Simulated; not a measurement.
AlAs (slab)

Input file:

```
crystal:
  lattice:
    - [8.1000684671, 0.0, 0.0]
    - [-4.0500342335, 7.0148650649, 0.0]
    - [0.0, 0.0, 20.1335488804]
  atoms:
    - { symbol: As, position: [0.5, 0.0, 0.3973467394] }
    - { symbol: As, position: [0.5, 0.5, 0.3973467394] }
    - { symbol: As, position: [0.0, 0.0, 0.3973467394] }
    - { symbol: As, position: [0.0, 0.5, 0.3973467394] }
    - { symbol: Al, position: [0.1666666667, 0.8333333333, 0.4384080436] }
    - { symbol: Al, position: [0.1666666667, 0.3333333333, 0.4384080436] }
    - { symbol: Al, position: [0.6666666667, 0.8333333333, 0.4384080436] }
    - { symbol: Al, position: [0.6666666667, 0.3333333333, 0.4384080436] }
    - { symbol: As, position: [0.6666666667, 0.8333333333, 0.5615919564] }
    - { symbol: As, position: [0.6666666667, 0.3333333333, 0.5615919564] }
    - { symbol: As, position: [0.1666666667, 0.8333333333, 0.5615919564] }
    - { symbol: As, position: [0.1666666667, 0.3333333333, 0.5615919564] }
    - { symbol: Al, position: [0.3333333333, 0.6666666667, 0.6026532606] }
    - { symbol: Al, position: [0.3333333333, 0.1666666667, 0.6026532606] }
    - { symbol: Al, position: [0.8333333333, 0.6666666667, 0.6026532606] }
    - { symbol: Al, position: [0.8333333333, 0.1666666667, 0.6026532606] }
basis:
  ecutwfc: 420
kpoints:
  mp_grid: { grid: [2, 2, 1] }
hamiltonian:
  xc: pbe
scf:
  occupations: { method: gaussian, width: 0.05 }
output:
  forces: true
  eigenvalues: true
  write_density: true
  write_potential: true
  elf: true
  volumetric_format: npy
relax:
  adjacent_minimum: "off"
  f_tol: 0.03
  max_steps: 70
  constraints: [{ sites: [0, 1, 2, 3, 4, 5, 6, 7] }]
efield:
  axis: 3
  dipole_correction: true
  ramp_width: 0.04
```

Command:

```sh
dft run input.yaml --threads 4 --pin off --max-ram 10240MiB --backend cpu --events-out ev --progress --plain --runs-dir out
```

The fields are those of the run's last geometry, not of the input's.

Relaxed with some atoms or directions held in place (force components of up to 0.8 eV/Å remain).

All numbers below come from an electronic-structure code, DFT PBE, scalar-relativistic, plane waves, PAW.

The density is the valence pseudo-density of a PAW calculation; it isn't the true density close to the nuclei.

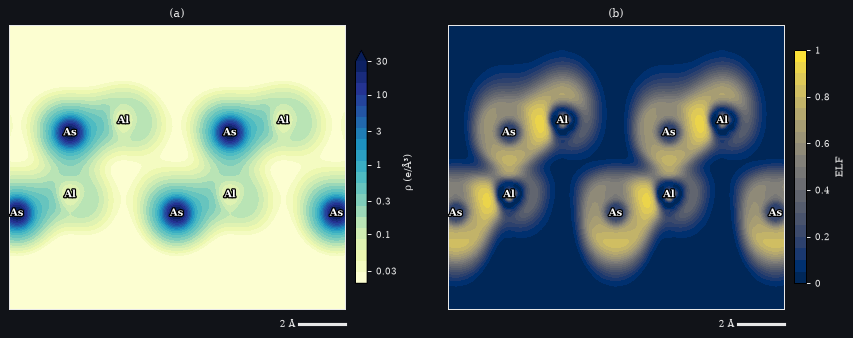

Figure 1. (a) valence electron density; (b) ELF on the (110) plane of the calculation cell, a cut from vacuum to vacuum.

Q: What does the map show?

A:
- The section cuts through As and Al sites.
- Al–As (2.40 Å): ρ is about 0.52 e/Å³ halfway; the ELF peaks at about 0.90 between the atoms, as expected for a shared electron pair.
- Al–As (2.48 Å): the density is about 0.46 e/Å³ at the midpoint; the ELF peaks at about 0.90 between the atoms; localised, covalent bonding.
- Al–As (2.71 Å): ρ is about 0.29 e/Å³ halfway; the ELF peaks at about 0.80 between the atoms; localised, covalent bonding.
- The density dies away to nearly zero in the vacuum.
- The ELF also peaks beside As, away from the bonds: lone-pair regions.

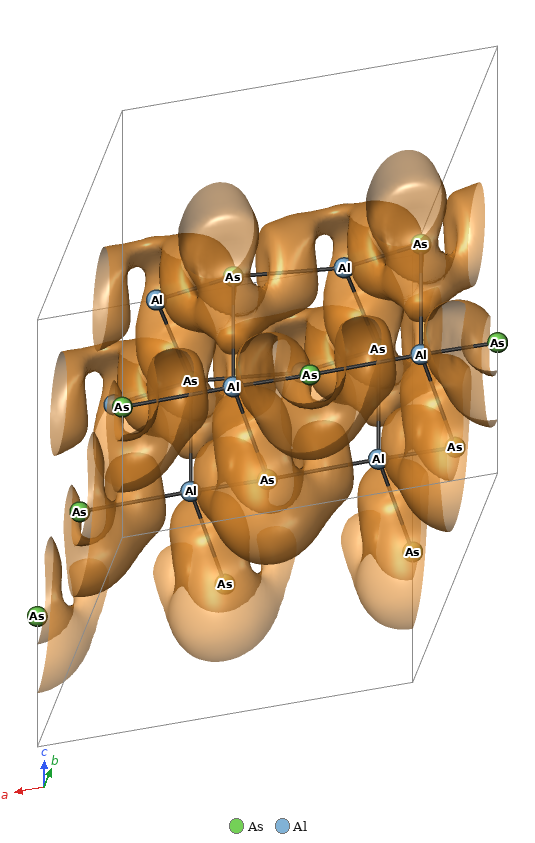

Figure 2. Isosurface of the electron localisation function at 0.65 (orange), seen at an oblique angle. Core shells and regions of very low density are left out. Sticks mark near contacts.

Q: Where are the electrons localised?

A: The surface consists of four regions on As in which the atom's valence shell and bonds are merged and sheets that run through the cell in two directions, counted in one cell of 16 atoms. Counts are for one cell; the picture repeats the cell along the surface.

Q: Metal or insulator at this level of theory?

A: It is gapped, with a Kohn–Sham gap of 0.30 eV at the computed k-points, an upper bound to the gap of this method.

A run of the PBE relaxation behind this (16 atoms in its input) took 19 s on 4 threads of Intel Xeon Platinum 8259CL (Skylake/Cascade Lake), with a peak memory of 1.5 GiB. The host was shared, so the time is rough. The program was a development build.
